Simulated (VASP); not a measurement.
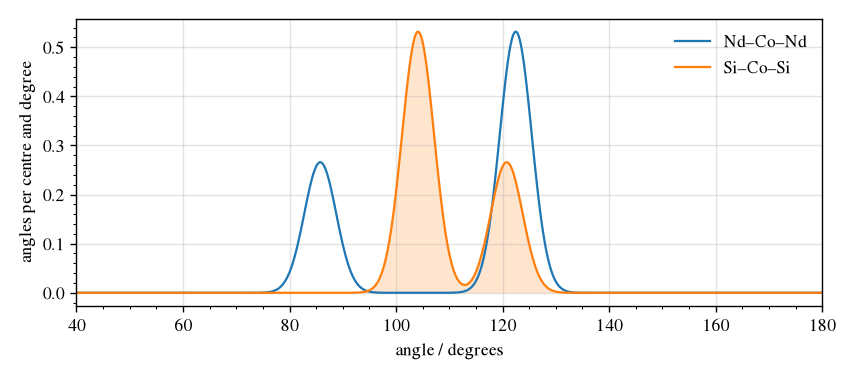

Bond-angle distributions computed from the structure of NdCoSi; each angle is a Gaussian of σ = 3.0°. Bonds counted: Co–Nd up to 3.41 Å, Co–Si up to 2.89 Å. It is based on a cell listed in the Materials Project, as set up for an electronic-structure calculation.

Where do the angles cluster?

Answer. Nd–Co–Nd: 86° (2 per centre); 122° (4 per centre)
Si–Co–Si: 104° (4 per centre); 121° (2 per centre)

The structure has space group P4/nmm (No. 129); other forms of this composition would give other results.

The PBE single point behind this (6 atoms in its input) took 7.9 min of wall time on one MPI rank of Intel Xeon Platinum 8488C (Sapphire Rapids). The host was shared with other jobs, which can slow a run.
